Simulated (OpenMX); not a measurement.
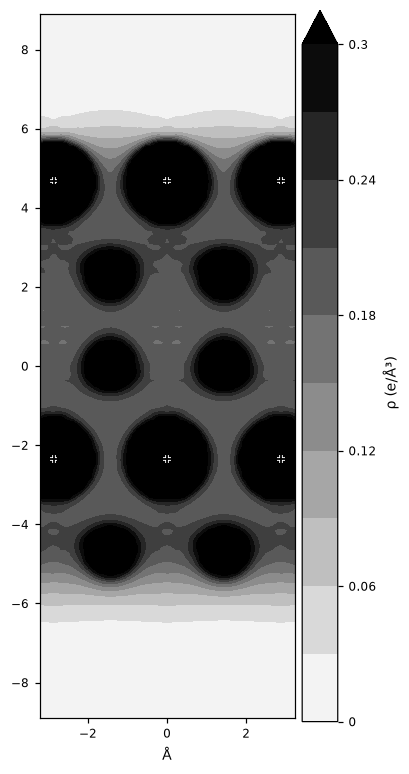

The valence pseudo-density on a plane through atoms (crosses mark nuclei in the plane).

Method: Kohn-Sham DFT of a periodic cell, PBE, OpenMX 2013 PBE set in OpenMX 3.8.5.

Candidates:
A. NbW (slab), a = 2.79 Å, b = 2.79 Å, c = 26.50 Å, α = 90.00°, β = 90.00°, γ = 109.14°. Not relaxed (largest force component 0.5 eV/Å).
B. Al, a = 2.68 Å, b = 2.68 Å, c = 2.68 Å, α = 90.00°, β = 90.00°, γ = 90.00°. Space group Pm-3m; a generated structure, not necessarily the stable one.
C. Ti (slab), a = 2.87 Å, b = 2.87 Å, c = 24.38 Å, α = 90.00°, β = 90.00°, γ = 120.00°. Not relaxed (largest force component 0.5 eV/Å).

Which candidate gave the map?

Answer. Candidate C: Ti on the (010) plane of the calculation cell, a cut from vacuum to vacuum, which holds Ti. Ti–Ti (2.87 Å): ρ is about 0.19 e/Å³ halfway.

Run times: 3 timed runs behind this (PBE single point) took 14 s to 8.7 min of wall time each, on one thread of Arm Neoverse V1 or Arm Neoverse V2. Launch command of the longest: `openmx NbW.dat -nt 1 > NbW.std`. The hosts were shared with other jobs, which can slow a run.
